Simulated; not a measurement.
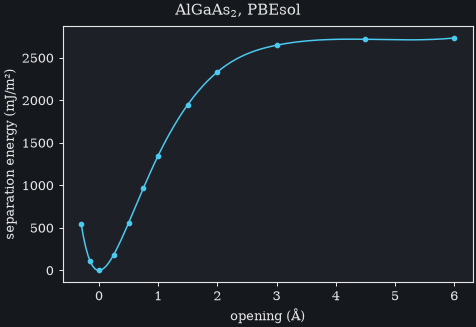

The plot gives the computed separation energy against opening for AlGaAs₂, space group R3m (No. 160).

The given structure:
```yaml
crystal:
  lattice:
    - [-4.00854, 0.00000, 0.00000]
    - [-2.00427, -3.47150, 0.00000]
    - [0.00000, 0.00000, 19.63293]
  atoms:
    - { symbol: Al, position: [0.66667, 0.66667, 0.10381] }
    - { symbol: Al, position: [0.00000, 0.00000, 0.77047] }
    - { symbol: Al, position: [0.33333, 0.33333, 0.43714] }
    - { symbol: Ga, position: [0.66667, 0.66667, 0.60417] }
    - { symbol: Ga, position: [0.00000, 0.00000, 0.27083] }
    - { symbol: Ga, position: [0.33333, 0.33333, 0.93750] }
    - { symbol: As, position: [0.66667, 0.66667, 0.22903] }
    - { symbol: As, position: [0.00000, 0.00000, 0.89570] }
    - { symbol: As, position: [0.33333, 0.33333, 0.56237] }
    - { symbol: As, position: [0.66667, 0.66667, 0.72913] }
    - { symbol: As, position: [0.00000, 0.00000, 0.39579] }
    - { symbol: As, position: [0.33333, 0.33333, 0.06246] }
```

How it was computed, with an electronic-structure code: rigid opening of a crystal across a plane by lengthening cell vector c along the normal, one cut a cell, unrelaxed, by plane-wave density functional theory with PAW datasets, free energies less that of the undisturbed cell; scalar-relativistic. Level: PBEsol, no spin polarisation.

- wave cutoff: 420 eV
- k mesh: 8×8×2
- occupations: Gaussian
- smearing width: 0.05 eV
- k shift: (0, 0, 0) (mesh steps)
- start: relaxed
- height of the cut: 0 (fraction of cell vector c)

From this curve and the settings, what does the calculation give for the traction and gap on the k mesh at the same points?

The traction goes from −44.67 GPa at opening −0.30 Å to 0.07 GPa at 6.00 Å, not monotonically, with a high of 16.23 GPa at 0.50 Å. The gap on the k mesh is closed at 5 of the 12 points and is largest, 0.834 eV, at −0.15 Å.

```tsv
opening (Å)	traction (GPa)	gap on the k mesh (eV)
-0.30	-44.67	0.830
-0.15	-16.25	0.834
0.00	0.03	0.816
0.25	12.58	0.701
0.50	16.23	0.496
0.75	16.11	0.271
1.00	14.42	0.083
1.50	9.68	0.000
2.00	5.80	0.000
3.00	1.26	0.000
4.50	0.16	0.000
6.00	0.07	0.000
```

Keep in mind: gap closes along the scan on a mesh chosen for the insulator.

Cost: 12 of the runs behind this (PBEsol single point; inputs of 12 atoms) took 9.1 to 23 s of wall time each (median 10 s), on 2 threads of Intel Xeon 6975P-C (Granite Rapids). Launch command: `dft run input.yaml --threads 2 --pin off --max-ram 5120MiB --backend cpu --events-out ev --progress --plain --runs-dir out`. The hosts were shared, and the program was a development build.
